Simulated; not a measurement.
# Fermi surface of TiOs in space group Pm-3m

```xyz
2
Lattice="3.0800 0.0000 0.0000 0.0000 3.0800 0.0000 0.0000 0.0000 3.0800" Properties=species:S:1:pos:R:3 pbc="T T T"
Ti    1.5400    1.5400    1.5400
Os    0.0000    0.0000    0.0000
```

Theory: DFT PBE, scalar-relativistic, plane waves, PAW; levels and slopes on a dense k mesh at the converged density. No spin polarisation. Mesh 34×34×34, interpolated with the band slopes. Unrelaxed database geometry (residual pressure 4 GPa).

### 1. The sheets

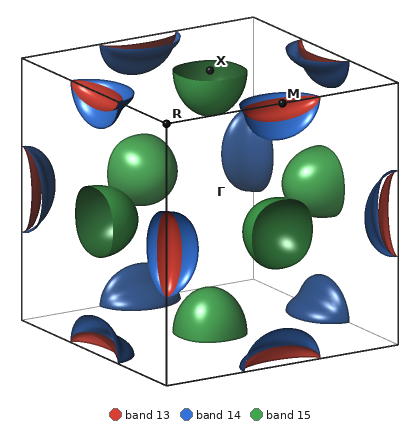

Fermi surface of this crystal. Each colour is one band. The brighter face of a sheet looks towards empty states.

> What does each sheet look like, and where are the electron and hole pockets?

Three bands cross the Fermi level; this is a three-dimensional metal.

Band 13: three hole pockets centred at M (each 0.34 % of the zone).
Band 14: three hole pockets centred at M (each 1.0 % of the zone).
Band 15: three electron pockets centred at X (each 1.3 % of the zone).
A pocket cut by a face of the zone is counted once with the part on the opposite face.

### 2. Speeds

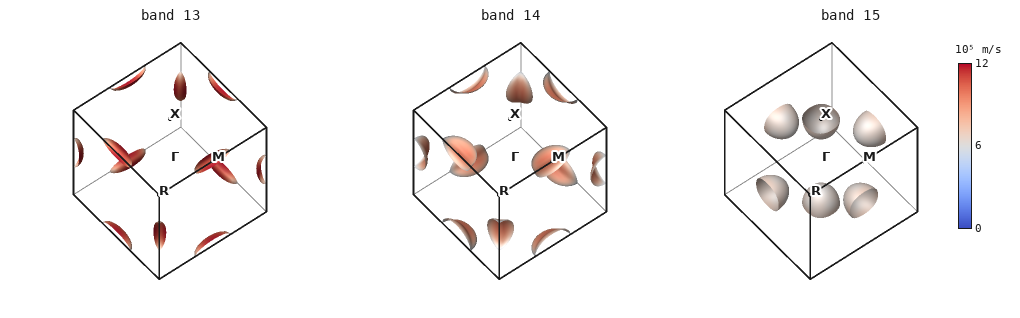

Fermi surface of this crystal, coloured by the Fermi speed.

> How fast are the electrons on each sheet?

Band 13: 7.1 to 11 × 10⁵ m/s over most of the sheet, 10 × 10⁵ m/s on average over states. Band 14: 6.0 to 9.8 × 10⁵ m/s over most of the sheet, 7.9 × 10⁵ m/s on average over states. Band 15: 6.2 to 6.8 × 10⁵ m/s over most of the sheet, 6.4 × 10⁵ m/s on average over states.

> Which of these bands adds most to the density of states at the Fermi level?

Band 15, with 0.19 of 0.38 states/eV per cell.

### 3. Nesting

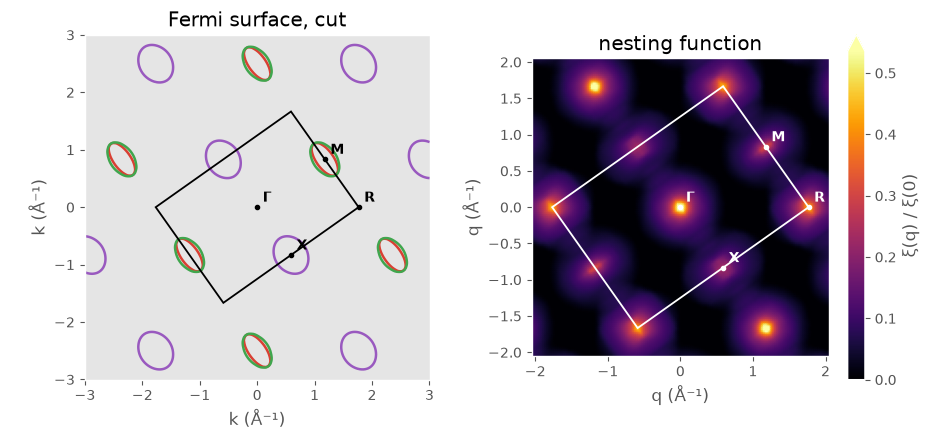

This crystal: a cut of the Fermi surface and the nesting function ξ(q) = Σ δ(ε_k) δ(ε_k+q) over all sheets (each δ a Gaussian as wide as the level changes between mesh points, at least 0.03 eV; heights depend on it), both in the plane through Γ, R and M.

> Where is the strongest nesting away from q = 0?

The highest maximum lies at R, at q = (−0.50, −0.50, −0.50) in units of the primitive reciprocal vectors. It reaches 0.49 of the value at q = 0, against a mean of 0.05. A peak of ξ alone doesn't prove an instability there.

### 4. Cuts and bands

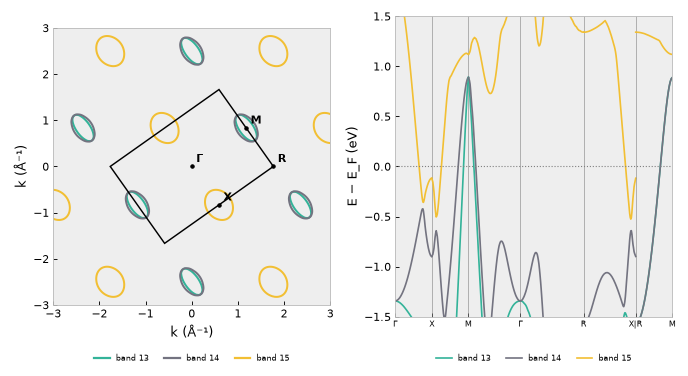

This crystal: cut through the Fermi surface in the plane through Γ, R and M, and the bands that cross the Fermi level.

> Give each band's level at the labelled points, in eV from the Fermi level.

```tsv
band	Γ	R	M	X
band 13	−1.34	below	+0.89	below
band 14	−1.34	below	+0.89	−0.90
band 15	above	+1.34	+1.12	−0.12
```

Negative values are filled states; "above" and "below" lie outside the plotted window.

Spin-orbit coupling is left out; with Os it can split, shift or remove sheets. A magnetic state wasn't tried and may lie lower. Necks and pockets thinner than about two mesh steps aren't resolved, so separate pockets may in truth be joined.

Cost: 33 s on 1 thread of Arm Neoverse V1, with other jobs on the host, peak memory 0.56 GiB.
